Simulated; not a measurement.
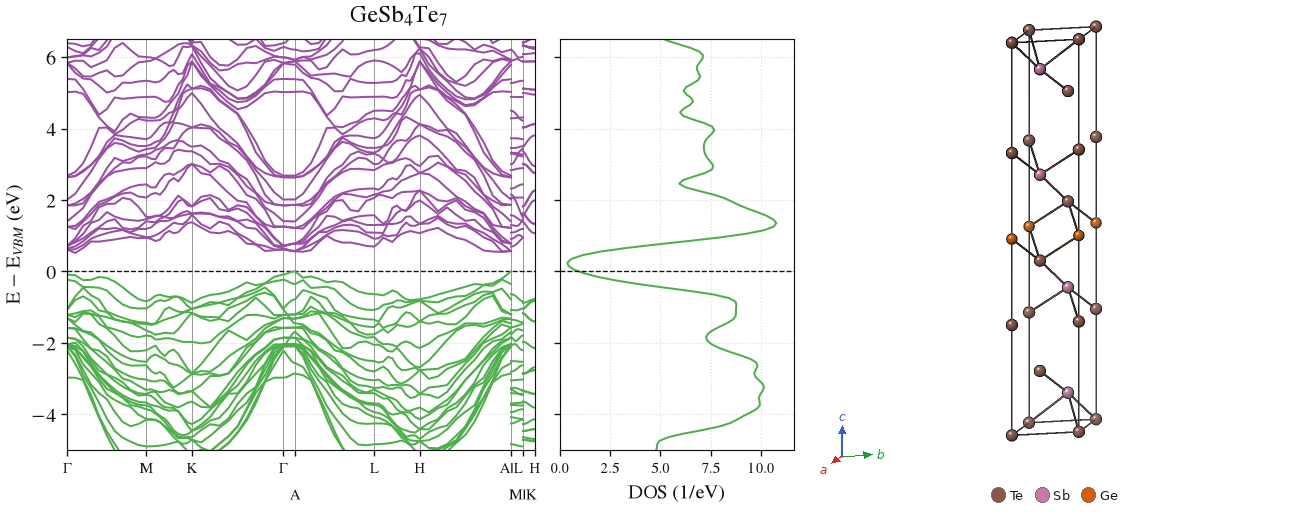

Band structure and density of states of GeSb4Te7, space group P-3m1 (No. 164), 12 atoms in the cell (a = 4.289 Å, c = 24.638 Å (hexagonal axes)), beside the structure. Level of theory: r2SCAN, built-in PAW, no spin polarisation, no spin-orbit coupling, 7×7×2 k mesh, 500 eV cutoff, Fermi-Dirac smearing of 0.05 eV. Energies are counted from the top of the valence band. The DOS curve is built from the levels of the k mesh with Gaussians 0.55 eV wide, which also blur the band edges; ripples of that width can come from the mesh.

The bands leave a gap. The gap along this path is 0.52 eV, from the valence-band top at A to the conduction-band bottom between Γ and M; the smallest direct gap, at A, is only slightly larger at 0.56 eV. At A the lowest conduction band lies only 0.05 eV higher. At Γ the top valence band lies only 0.09 eV lower. The top valence level at A is a single band, not degenerate (spin aside). The top valence band spans 0.9 eV and the lowest conduction band 0.9 eV. The direct gaps are 0.70 eV at Γ, 1.85 eV at H and 0.56 eV at A.

Spin-orbit coupling is left out, which matters for Te, Sb and Ge. The PAW data sets were made with another functional. LDA, GGA and most meta-GGA functionals understate gaps. The cell is a database's computed one.

The r2SCAN band structure behind this (12 atoms in its input) took 3.3 min of wall time on 4 threads of Arm Neoverse V1, with a peak memory of 4 GiB. The command was `dft run input.yaml --threads 4 --pin off --max-ram 11264MiB --backend cpu --events-out ev --progress --plain --runs-dir out`. The host was shared, so the time is rough. The program was a development build.
